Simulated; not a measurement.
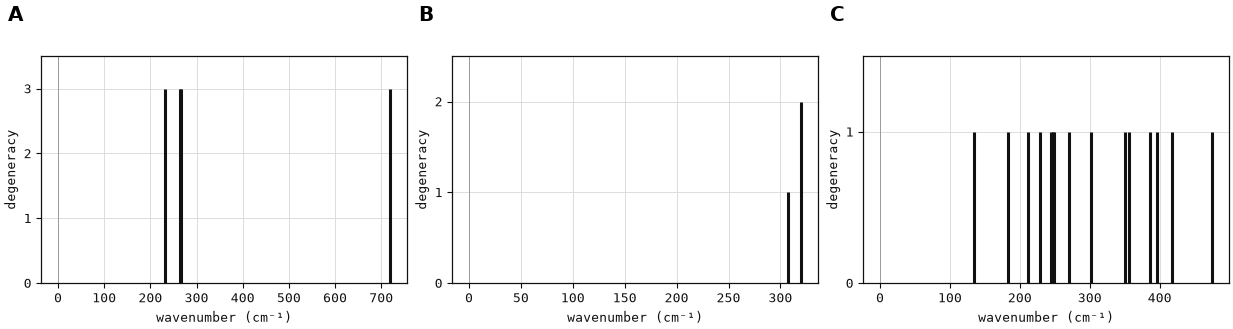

Each panel shows the zone-centre optical phonon frequencies (the three acoustic modes are left out) for one of these solids: Al₂Ru, Fddd (No. 70), 13.4 Å³/atom; HfS, P-6m2 (No. 187), 16.6 Å³/atom; Ti₃AlC, Pm-3m (No. 221), 13.9 Å³/atom.

Method: harmonic phonon frequencies at the zone centre with atoms at rest in the given cell, without the long-range term of polar modes, the three translations left out, imaginary frequencies are negative; plane waves with PAW datasets, Γ-centred k mesh. Level: LDA, no spin polarisation.

> Which panel belongs to which solid?

A is Ti₃AlC (modes from 230.9 to 719.5 cm⁻¹); B is HfS (modes from 307.1 to 320.1 cm⁻¹); C is Al₂Ru (modes from 134.9 to 475.2 cm⁻¹).

For Al₂Ru, limits of the calculation: a crossing between the sampled k points may be missed.

For HfS, limits of the calculation: metal sensitive to the k mesh.

For Ti₃AlC, limits of the calculation: metal sensitive to the k mesh.

Run times: 3 timed runs behind this (LDA phonon) needed 2.2 to 3.1 min of wall time each, on 1 to 2 threads of various AMD EPYC and Intel Xeon processors. The hosts were shared with other jobs. The program was a development build.
